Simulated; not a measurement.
Read the following structure.

```cif
data_structure
_symmetry_space_group_name_H-M 'P 63/m m c'
_symmetry_Int_Tables_number 194
_cell_length_a 3.4022
_cell_length_b 3.4022
_cell_length_c 5.2274
_cell_angle_alpha 90.000
_cell_angle_beta 90.000
_cell_angle_gamma 120.000
_cell_volume 52.40
loop_
_atom_site_label
_atom_site_type_symbol
_atom_site_symmetry_multiplicity
_atom_site_Wyckoff_symbol
_atom_site_fract_x
_atom_site_fract_y
_atom_site_fract_z
_atom_site_occupancy
Zr1 Zr 2 c 0.33333 0.66667 0.25000 1
C1 C 2 a 0.00000 0.00000 0.00000 1
```

**What crystal do these data define?**

It has the composition ZrC. The structure has P6_3/mmc (No. 194) symmetry and a primitive hexagonal lattice. The prototype is anti-NiAs type. Content of the cell: 2 Zr, 2 C (Z = 2). Zr is linked to six C in a distorted trigonal prismatic arrangement at 2.36 Å. C is coordinated by six Zr in an octahedral arrangement at 2.36 Å. Some metal-metal contacts may not be counted. The bonds build a three-dimensional framework.

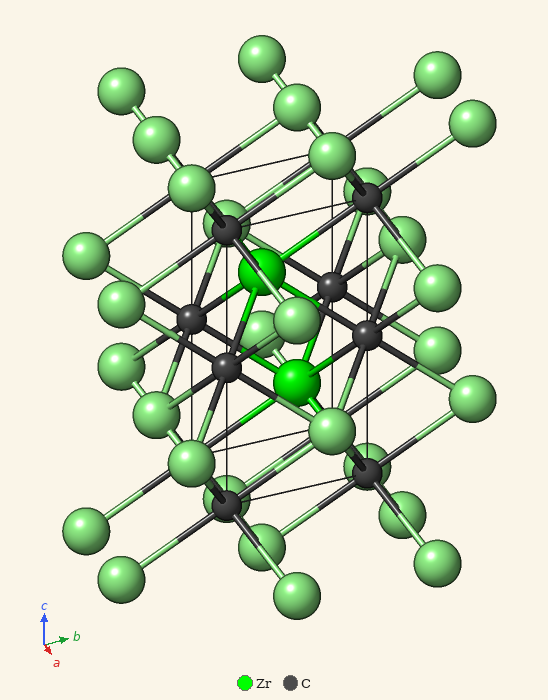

A ball-and-stick picture of a crystal structure, seen slightly off an axis. The frame is the conventional unit cell; atoms at its boundary are shown with their periodic copies. Atoms just outside the outline that bond to atoms inside are added, in fainter colours.

The structure comes from a structure listed in the Materials Project. The cell was then strained or its atoms displaced on purpose. The program was used for an electronic-structure calculation on it.

At this level of theory the cell isn't at rest (stretched, at -7 GPa), so its distances can differ from those at equilibrium, the more so the softer the solid.

Cost: the PBEsol single point behind this (4 atoms in its input) took 4.2 s of wall time on one thread (processor not recorded). The program was a development build.
